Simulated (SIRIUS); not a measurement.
**Zn: 7 runs along one coordinate**

System: Zn (1 atom in the cell).
Method: Kohn-Sham DFT of a periodic cell, PBEsol, dojo-sr-pbesol-0.4.1-standard, no spin polarisation (SIRIUS 7.12.0).

The 7 runs differ only in the geometry, by an even scaling of the cell at fixed fractional positions. The structure derives from a Materials Project entry.

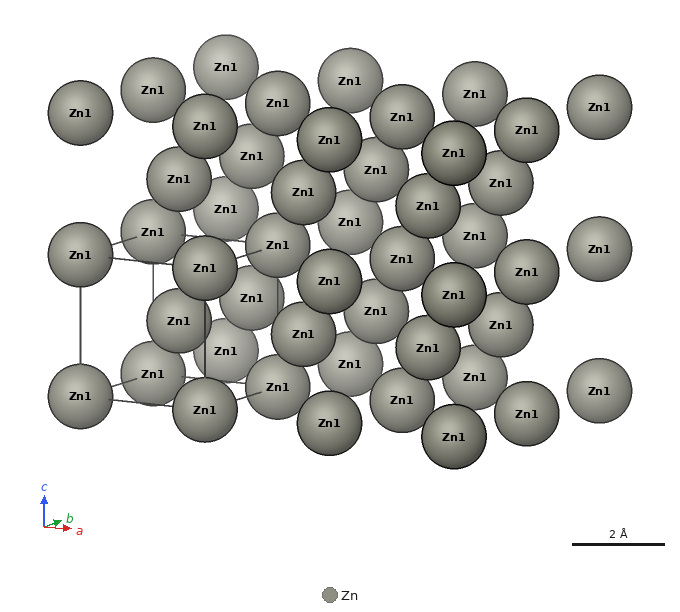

Figure 1. The structure of run 4 (spheres-only view of the cell 2 times as large as that of the calculation, set on its symmetry axes, repeated 3 × 2 × 2, seen at an oblique angle; atoms are numbered from 1 in the order of the input). An atom can appear more than once, as a periodic image.

## Input of run 4
```
{
  "control": {
    "processing_unit": "cpu",
    "verbosity": 2,
    "num_bands_to_print": 17,
    "print_forces": true,
    "print_stress": true
  },
  "parameters": {
    "electronic_structure_method": "pseudopotential",
    "xc_functionals": ["XC_GGA_X_PBE_SOL", "XC_GGA_C_PBE_SOL"],
    "gk_cutoff": 9.2,
    "pw_cutoff": 18.4,
    "ngridk": [12, 12, 12],
    "shiftk": [0, 0, 0],
    "smearing": "fermi_dirac",
    "smearing_width": 0.0018374661,
    "num_bands": 17,
    "num_mag_dims": 0,
    "num_dft_iter": 100,
    "energy_tol": 1e-08,
    "density_tol": 1e-06
  },
  "iterative_solver": {
    "type": "davidson",
    "min_tolerance": 1e-10
  },
  "mixer": {
    "type": "anderson",
    "beta": 0.7,
    "max_history": 8
  },
  "settings": {
    "tol_ne": 1e-10,
    "pseudo_grid_cutoff": 6.5
  },
  "unit_cell": {
    "lattice_vectors": [
      [-2.965050209404, 2.965050209404, 2.965050209404],
      [2.965050209404, -2.965050209404, 2.965050209404],
      [2.965050209404, 2.965050209404, -2.965050209404]
    ],
    "atom_coordinate_units": "lattice",
    "atom_types": ["Zn"],
    "atom_files": {
      "Zn": "Zn.json"
    },
    "atoms": {
      "Zn": [
        [0.0, 0.0, 0.0]
      ]
    }
  }
}
```

Command:
```bash
upf_to_json Zn.upf
OMP_NUM_THREADS=1 sirius.scf --input=sirius.json --output=out.json --task=0
```

Run 6 differs from it as follows:
```diff
-      [-2.965050209404, 2.965050209404, 2.965050209404],
-      [2.965050209404, -2.965050209404, 2.965050209404],
-      [2.965050209404, 2.965050209404, -2.965050209404]
+      [-3.004068502473, 3.004068502473, 3.004068502473],
+      [3.004068502473, -3.004068502473, 3.004068502473],
+      [3.004068502473, 3.004068502473, -3.004068502473]
```

## Results, with one run withheld

| run | volume per atom (Å³) | free energy per atom, from the lowest run given (meV) | pressure (GPa) |
| --- | --- | --- | --- |
| 1 | 14.524 | 0.00 | −1.57 |
| 2 | 14.833 | 4.43 | −2.99 |
| 3 | 15.142 | 11.39 | −4.21 |
| 4 | 15.451 | 20.57 | −5.29 |
| 5 | 15.760 | 31.72 | −6.24 |
| 6 | 16.069 | ? | ? |
| 7 | 16.378 | 58.91 | −7.78 |

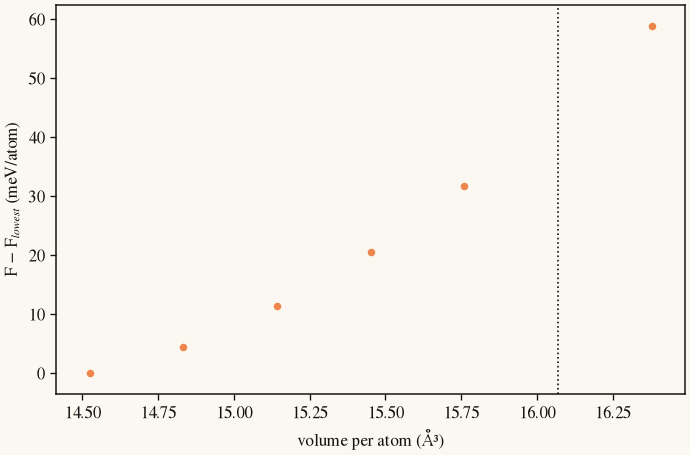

Figure 2. Free energy per atom of the runs given; the dotted line marks run 6.

Fit the runs given and predict run 6.

A cubic polynomial in V^(−2/3) (the Birch–Murnaghan form), fitted to the 6 runs given, misses them by at most 0.01 meV per atom. With x = V^(−2/3) − 0.16206 Å⁻², it reads F = 16.672 − 4320.2 x + 2.4982e+05 x² + 7.6687e+05 x³ (meV per atom). At run 6 it gives 44.56 meV per atom, and the run itself gives 44.57. The slope of the fit gives a pressure −dF/dV of −7.07 GPa there, and the run prints −7.07 GPa. The fit has no minimum inside this range.

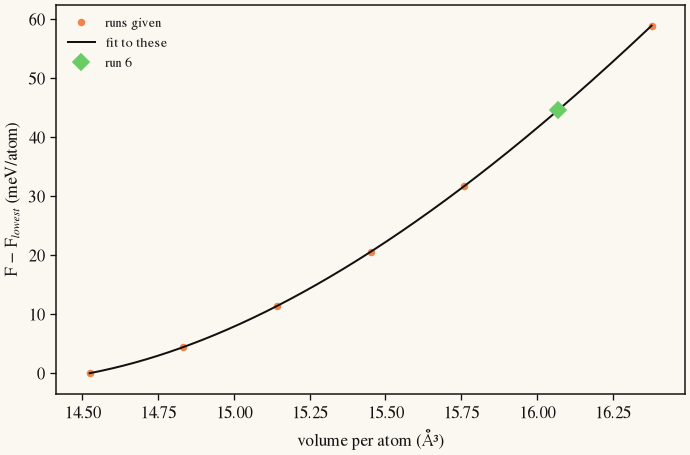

Figure 3. The fit and the withheld run.

## Some lines of the output (run 6)
```
[...]
[find] Free energy (E-TS)             :    -208.91138501 (Ha),    -417.82277001 (Ry)
[find] Efermi                         :       0.50722694
[find] Total energy                   :    -208.91126656 (Ha),    -417.82253313 (Ry)
[find] Free energy (E-TS)             :    -208.91138513 (Ha),    -417.82277026 (Ry)
[find] Efermi                         :       0.50718664
[find] Total energy                   :    -208.91126655 (Ha),    -417.82253309 (Ry)
[find] Free energy (E-TS)             :    -208.91138514 (Ha),    -417.82277029 (Ry)
[find] Efermi                         :       0.50720106
[find] Total energy                   :    -208.91126655 (Ha),    -417.82253310 (Ry)
[find] Free energy (E-TS)             :    -208.91138515 (Ha),    -417.82277029 (Ry)
[find] Efermi                         :       0.50720010
[find] Efermi                         :       0.50720068
[find] Efermi                         :       0.50720035
[find] Efermi                         :       0.50720037
```

Timing: 7 timed runs behind this (PBEsol single point) needed 13 to 28 s of wall time each (median 17 s), on one thread of Intel Xeon 6975P-C (Granite Rapids). The hosts were shared with other jobs.
